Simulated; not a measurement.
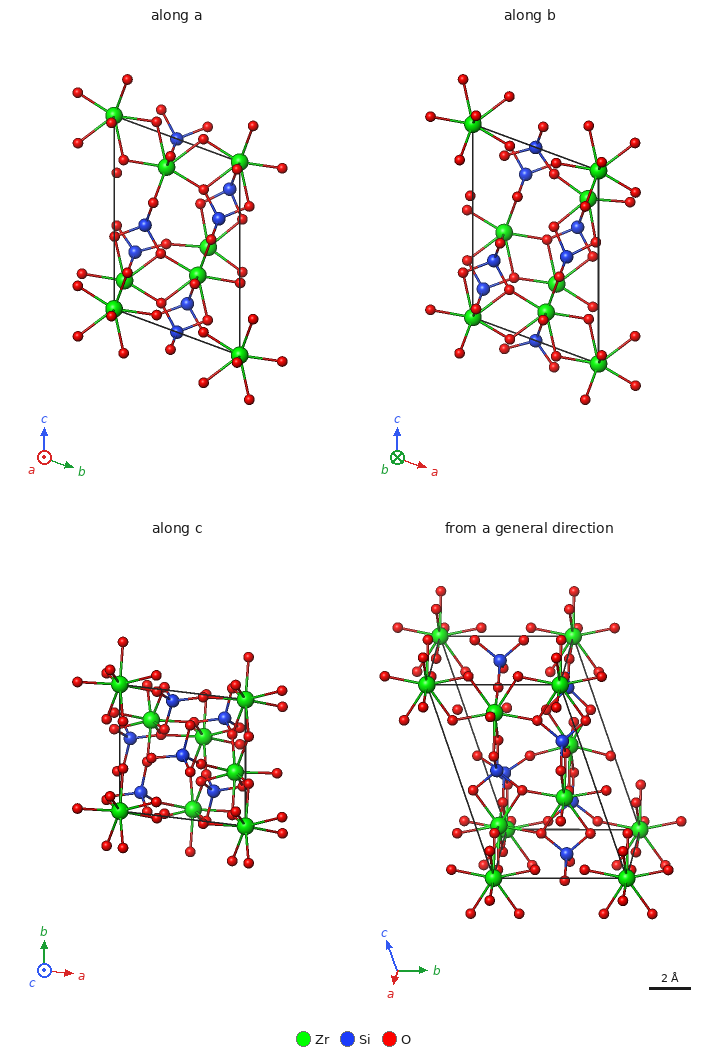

A ball-and-stick rendering, viewed along the a axis, along the b axis, along the c axis and from a general direction. The outline marks the simulation cell. Some atoms of the next cells are drawn as well.

Cell parameters: a = 6.678 Å, b = 6.678 Å, c = 10.195 Å, α = 109.12°, β = 109.12°, γ = 90.00°.

Sticks mark O–Si up to 2.05 Å, O–Zr up to 2.70 Å (cut-off distances).

The composition is Zr$_{5}$Si$_{6}$O$_{24}$.

Q: What lies around Zr?

A: Each Zr has eight O at about 2.1 to 2.3 Å. Some metal-metal contacts may not be counted.

Q: What does the coordination shell of Si look like?

A: Four O in a distorted tetrahedral arrangement at about 1.6 Å.

Q: In how many dimensions do the bonds extend?

A: The bonds build a three-dimensional framework.

Its origin is a structure listed in the Materials Project, repeated into a supercell with a point defect put in. The atoms were relaxed in a fixed cell with DFT PBE, scalar-relativistic, plane waves, PAW.

Cost: the PBE relaxation behind this (35 atoms in its input) needed 1.8 min on 8 threads of Arm Neoverse V1, with a peak memory of 2.6 GiB. Command: `dft run input.yaml --threads 8 --pin off --max-ram 16384MiB --backend cpu --events-out ev --progress --plain --runs-dir out`. The host was shared, and the program was a development build.
